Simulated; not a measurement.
# Run report: BiPd, nudged elastic band (part 4 of 4)

BiPd (4 atoms in the cell); DFT, PBEsol, PAW with the program's default frozen-core files, scalar-relativistic, no spin polarisation; cutoff 420 eV, 6×6×4 k-mesh, Fermi–Dirac smearing of 0.05 eV. The structure derives from an entry of the Crystallography Open Database. It belongs to a series of runs on one base structure; here: atoms 1, 4 slide by one cell vector b.

Geometry of the input (Å; fractional positions):
```
4.2300  0.0000  0.0000
-2.1150  3.6633  0.0000
0.0000  0.0000  5.6900
Bi 0.3333  0.6667  0.2500
Bi 0.6667  0.3333  0.7500
Pd 0.0000  0.0000  0.0000
Pd 0.0000  0.0000  0.5000
```

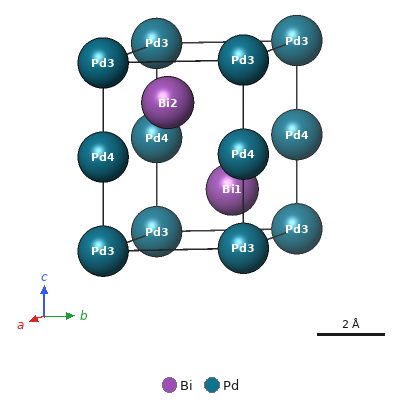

Figure 1. The starting structure (spheres-only view of the cell of the calculation, seen slightly off an axis; atoms are numbered from 1 in the order of the input).

**The last band as extended XYZ (Å, eV, eV/Å)**
```
4
Lattice="4.2300 0.0000 0.0000 -2.1150 3.6633 0.0000 0.0000 0.0000 5.6900" Properties=species:S:1:pos:R:3:forces:R:3 image=0 energy=-38298.60656
Bi    0.0000    2.4422    1.4225    0.0000   0.0000   0.0000
Bi    2.1150    1.2211    4.2675    0.0000   0.0000   0.0000
Pd    0.0000    0.0000    0.0000    0.0000   0.0000   0.0001
Pd    0.0000    0.0000    2.8450    0.0000   0.0000  -0.0001
4
Lattice="4.2300 0.0000 0.0000 -2.1150 3.6633 0.0000 0.0000 0.0000 5.6900" Properties=species:S:1:pos:R:3:forces:R:3 image=1 energy=-38297.20398
Bi   -0.2882    3.5219    1.5557    0.2130  -0.7199   0.0793
Bi    1.8744    1.0573    4.4003   -0.2128   0.7199   0.0867
Pd   -0.2512   -0.2418   -0.1329   -0.1342   0.5666  -0.0830
Pd   -0.2775    1.1576    2.7120    0.1339  -0.5666  -0.0830
4
Lattice="4.2300 0.0000 0.0000 -2.1150 3.6633 0.0000 0.0000 0.0000 5.6900" Properties=species:S:1:pos:R:3:forces:R:3 image=2 energy=-38296.63409
Bi   -0.7187    4.6900    1.4817   -0.0055  -0.0034  -0.0070
Bi    1.7762    0.8049    4.3264    0.0053   0.0035   0.0024
Pd   -0.4002   -0.3801   -0.0591   -0.0001   0.0054   0.0024
Pd   -0.6573    2.2117    2.7860    0.0003  -0.0055   0.0022
4
Lattice="4.2300 0.0000 0.0000 -2.1150 3.6633 0.0000 0.0000 0.0000 5.6900" Properties=species:S:1:pos:R:3:forces:R:3 image=3 energy=-38297.62047
Bi   -1.4464    5.4144    1.5471   -0.5746   0.3298   0.0525
Bi    1.9752    0.9964    4.3919    0.5746  -0.3298   0.0546
Pd   -0.2183   -0.1794   -0.1245    0.6304  -0.3620  -0.0535
Pd   -1.3680    2.9269    2.7205   -0.6304   0.3620  -0.0536
4
Lattice="4.2300 0.0000 0.0000 -2.1150 3.6633 0.0000 0.0000 0.0000 5.6900" Properties=species:S:1:pos:R:3:forces:R:3 image=4 energy=-38298.60656
Bi   -2.1150    6.1055    1.4225    0.0000   0.0000   0.0000
Bi    2.1150    1.2211    4.2675    0.0000   0.0000   0.0000
Pd    0.0000    0.0000    0.0000    0.0000   0.0000   0.0001
Pd   -2.1150    3.6633    2.8450    0.0000   0.0000  -0.0001
```

**Results in brief**

```tsv
quantity	value
outcome	converged
highest image above the start	1.972 eV
highest image above the end	1.972 eV
space group of the start (tolerance 0.01 Å)	P6₃/mmc (194)
electrons treated	66
hardware	4 threads of Arm Neoverse V2, 24 GiB of memory available, shared host
wall time	18 min (CPU time 68 min)
peak memory	1.4 GiB
```

**Remarks**

Spin–orbit coupling is left out, which matters for Bi.
